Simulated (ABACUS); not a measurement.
**BN: 7 runs along one coordinate**

System: BN (2 atoms in the cell).
Method: Kohn-Sham DFT of a periodic cell, PBE, PseudoDojo NC SR 0.4.1 PBE standard, no spin polarisation (ABACUS 3.10.1).

The 7 runs differ only in the geometry, by an even scaling of the cell at fixed fractional positions. The structure derives from a Materials Project entry.

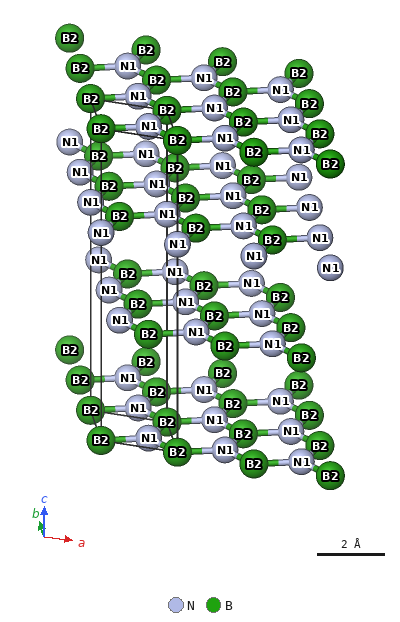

Figure 1. The structure of run 4 (ball-and-stick view of the cell 3 times as large as that of the calculation, set on its symmetry axes, repeated 3 × 3 × 1, seen at an oblique angle; atoms are numbered from 1 in the order of the input).

### Input file of run 4
```
INPUT_PARAMETERS
suffix              BN
calculation         scf
basis_type          pw
pseudo_dir          ./
symmetry            1
dft_functional      pbe
ecutwfc             84
pseudo_rcut         10
nspin               1
nbands              8
ks_solver           dav
smearing_method     fd
smearing_sigma      0.00367493
scf_thr             1e-08
scf_nmax            100
mixing_type         broyden
mixing_beta         0.7
cal_force           1
cal_stress          1
kpar                4
```

### File STRU of run 4
```
ATOMIC_SPECIES
N 14.0070 N.upf
B 10.8100 B.upf

LATTICE_CONSTANT
1.8897261246

LATTICE_VECTORS
1.2511217832 0.7223354983 3.3729344033
-1.2511217832 0.7223354983 3.3729344033
0.0000000000 -1.4446709966 3.3729344033

ATOMIC_POSITIONS
Direct

N
0.0
1
0.6672382000 0.6672382000 0.6672382000 1 1 1

B
0.0
1
0.0003288000 0.0003288000 0.0003288000 1 1 1
```

### File KPT of run 4
```
K_POINTS
0
Gamma
12 12 12 0 0 0
```

Command:
```bash
OMP_NUM_THREADS=1 mpirun -np 4 abacus > log
```

Lattice vectors (Å) and fractional positions of run 4:
```
   1.251122    0.722335    3.372934
  -1.251122    0.722335    3.372934
   0.000000   -1.444671    3.372934
N   0.667238  0.667238  0.667238
B   0.000329  0.000329  0.000329
```

Run 5 differs from it as follows:
```diff
-1.2511217832 0.7223354983 3.3729344033
--1.2511217832 0.7223354983 3.3729344033
-0.0000000000 -1.4446709966 3.3729344033
+1.2594075994 0.7271193165 3.3952723682
+-1.2594075994 0.7271193165 3.3952723682
+0.0000000000 -1.4542386330 3.3952723682
```

### Results, with one run withheld

```tsv
run	volume per atom (Å³)	free energy per atom, from the lowest run given (meV)	pressure (GPa)	gap on the mesh (eV)
1	8.596	38.55	20.05	4.39
2	8.779	19.21	13.93	4.37
3	8.962	6.55	8.33	4.34
4	9.145	0.00	3.23	4.31
5	9.328	?	?	?
6	9.510	3.13	−5.70	4.26
7	9.693	11.89	−9.59	4.23
```

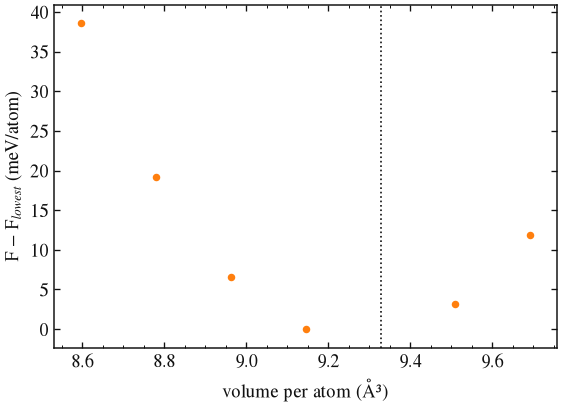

Figure 2. Free energy per atom of the runs given; the dotted line marks run 5.

What should run 5 give?

A cubic polynomial in V^(−2/3) (the Birch–Murnaghan form), fitted to the 6 runs given, misses them by under 0.01 meV per atom. With x = V^(−2/3) − 0.22941 Å⁻², it reads F = 1.0531 + 1637.2 x + 2.923e+05 x² − 2.8614e+05 x³ (meV per atom). At run 5 it gives −0.97 meV per atom, and the run itself gives −0.98. The slope of the fit gives a pressure −dF/dV of −1.45 GPa there, and the run prints −1.44 GPa. The fit has its minimum at 9.269 Å³ per atom, where V d²F/dV² gives 233 GPa. Cell shape and fractional positions are held, so this is the stiffness under even scaling; the relaxed bulk modulus wasn't computed and can be far lower in a crystal of layers, chains or molecules like this one. The gap on the mesh goes, without turning, from 4.39 eV in run 1 to 4.23 eV in run 7; run 5 has 4.29 eV. These are gaps of this functional on this mesh, which can miss the band edges; they aren't the measured gap.

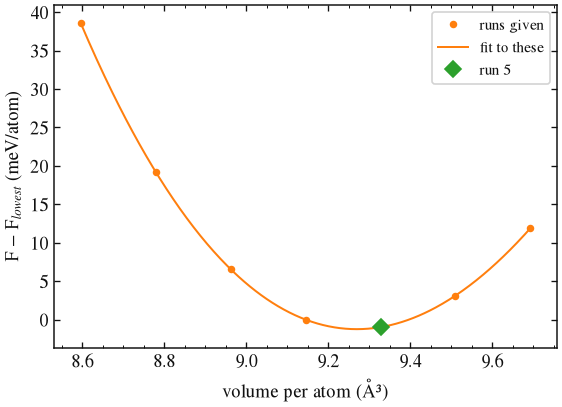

Figure 3. The fit and the withheld run.

### Some lines of the output (run 5)
```
[...]
                             Volume (A^3) = 18.6551
 E_Fermi        0.3477285913         4.7310901996
 E_Fermi        0.5243869353         7.1346502767
 E_Fermi        0.4977671608         6.7724696643
 E_Fermi        0.5189025069         7.0600308000
 E_Fermi        0.5184694606         7.0541389030
 E_Fermi        0.5186148773         7.0561173989
 E_Fermi        0.5185981635         7.0558899966
 E_KS(sigma->0) -26.8156306638       -364.8453724917
 E_Fermi        0.5186219440         7.0562135457
 final etot is -364.84537249 eV
 EFERMI = 7.0562135457 eV
 TOTAL-PRESSURE: -14.367417 KBAR
 !FINAL_ETOT_IS -364.8453724916731744 eV
```

Time and hardware: 7 timed runs behind this (PBE equation of state; inputs of 2 atoms) took 11 to 14 s of wall time each (median 14 s), on 4 MPI ranks of Intel Xeon Platinum 8559C (Emerald Rapids). The hosts were shared with other jobs.
